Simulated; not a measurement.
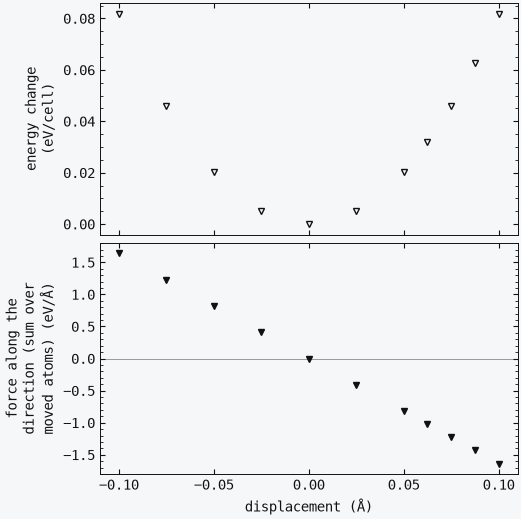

Plotted: energy change and force along the direction (sum over moved atoms) against displacement for PtSe₂, space group P-3m1 (No. 164).

Structure:
```yaml
crystal:
  lattice:
    - [3.72400, 0.00000, 0.00000]
    - [-1.86200, 3.22508, 0.00000]
    - [0.00000, 0.00000, 5.06200]
  atoms:
    - { symbol: Pt, position: [0.00000, 0.00000, 0.00000] }
    - { symbol: Se, position: [0.33333, 0.66667, 0.25000] }
    - { symbol: Se, position: [0.66667, 0.33333, 0.75000] }
```

Method: all atoms of one element of a crystal moved along a line, all else fixed, by plane-wave density functional theory with PAW datasets, free energies less that of the undisturbed cell; scalar-relativistic. Level: PBE, no spin polarisation.

- wave cutoff: 420 eV
- k mesh: 12×12×10
- occupations: Gaussian
- smearing width: 0.15 eV
- k shift: (0, 0, 0) (mesh steps)
- start: as given
- moved element: Se
- direction: (0, 1, 0) (Cartesian unit vector)

The points at displacement −0.075, −0.025, 0.05 and 0.1 follow from computed ones by symmetry.

**Does the undistorted structure sit at the bottom of the curve?**

Yes: the energy rises on both sides of the starting structure, which is therefore a minimum along this path.

**How does the force along the direction (sum over moved atoms) vary with displacement?**

It falls from 1.64 eV/Å at displacement −0.1000 Å to −1.64 eV/Å at 0.1000 Å, and changes sign near 0.000 Å.

Keep in mind: reference crystal is not relaxed.

The computed values:

| displacement (Å) | energy change (eV/cell) | force along the direction (sum over moved atoms) (eV/Å) |
| --- | --- | --- |
| −0.1000 | 0.0818 | 1.64 |
| −0.0750 | 0.0459 | 1.23 |
| −0.0500 | 0.0204 | 0.82 |
| −0.0250 | 0.0051 | 0.41 |
| 0.0000 | 0.0000 | 0.00 |
| 0.0250 | 0.0051 | −0.41 |
| 0.0500 | 0.0204 | −0.82 |
| 0.0625 | 0.0319 | −1.02 |
| 0.0750 | 0.0459 | −1.23 |
| 0.0875 | 0.0626 | −1.43 |
| 0.1000 | 0.0818 | −1.64 |

Cost: 7 of the runs behind this (PBE single point; inputs of 3 atoms) took 5.3 s to 2.2 min of wall time each (median 1.7 min), on one thread of AMD EPYC 9R45 (Zen 5) or Intel Xeon at 2.5 GHz (Skylake/Cascade Lake). Launch command: `dft run input.yaml --threads 1 --pin off --max-ram 2560MiB --backend cpu --events-out ev --progress --plain --runs-dir out`. The hosts were shared, so the times are rough. The program was a development build.
